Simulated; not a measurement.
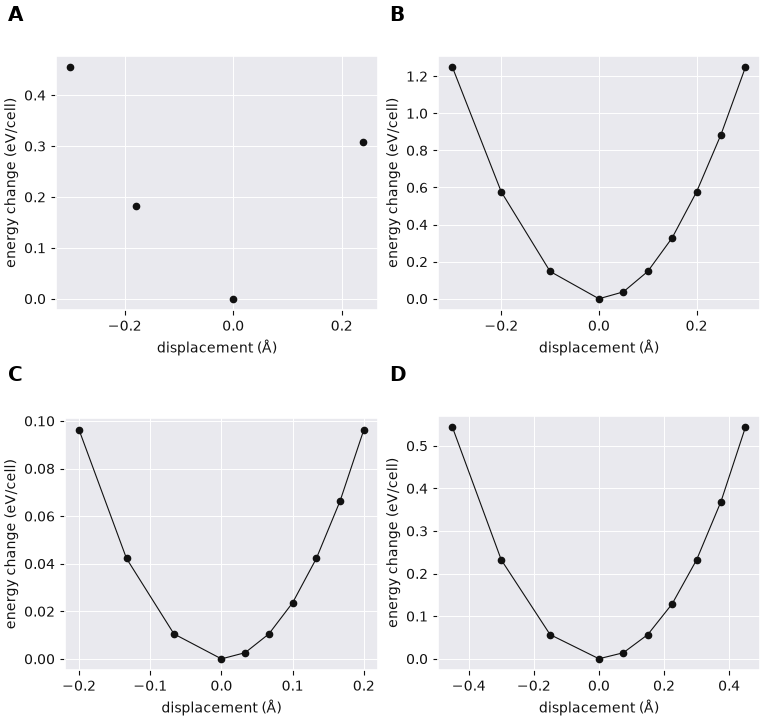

Each panel shows the energy change against displacement for one of these solids: CaF₂, Fm-3m (No. 225), 13.3 Å³/atom, direction [0.0, 0.0, 1.0], moved atom 5; CdTe, F-43m (No. 216), 34.2 Å³/atom, direction [-0.70711, 0.70711, 0.0], moved atom 1; NiO₂, P-3m1 (No. 164), 10.9 Å³/atom, direction [0.0, 0.0, 1.0], moved atom 1; W, Fm-3m (No. 225), 16.0 Å³/atom, direction [0.70711, -0.70711, 0.0], moved atom 1.

How it was computed, with an electronic-structure code: one atom of a crystal moved along a line, all else fixed, by plane-wave density functional theory with PAW datasets, free energies less that of the undisturbed cell, pressure positive in compression; scalar-relativistic. Level: PBEsol, no spin polarisation.

Match the panels to the solids.

A is W (energy change from 0.0000 eV/cell to 0.4548 eV/cell); B is NiO₂ (energy change from 0.00 eV/cell to 1.25 eV/cell); C is CdTe (energy change from 0.0000 eV/cell to 0.0963 eV/cell); D is CaF₂ (energy change from 0.0000 eV/cell to 0.5435 eV/cell).

For NiO₂, limits of the calculation: run without spin, though Ni often carries a moment.

Cost: 24 of the runs behind this (PBEsol single point; inputs of 8 to 12 atoms) took 1.9 s to 3.6 min of wall time each (median 15 s), on one thread of various AMD EPYC and Intel Xeon processors. The hosts were shared, so the times are rough. The program was a development build.
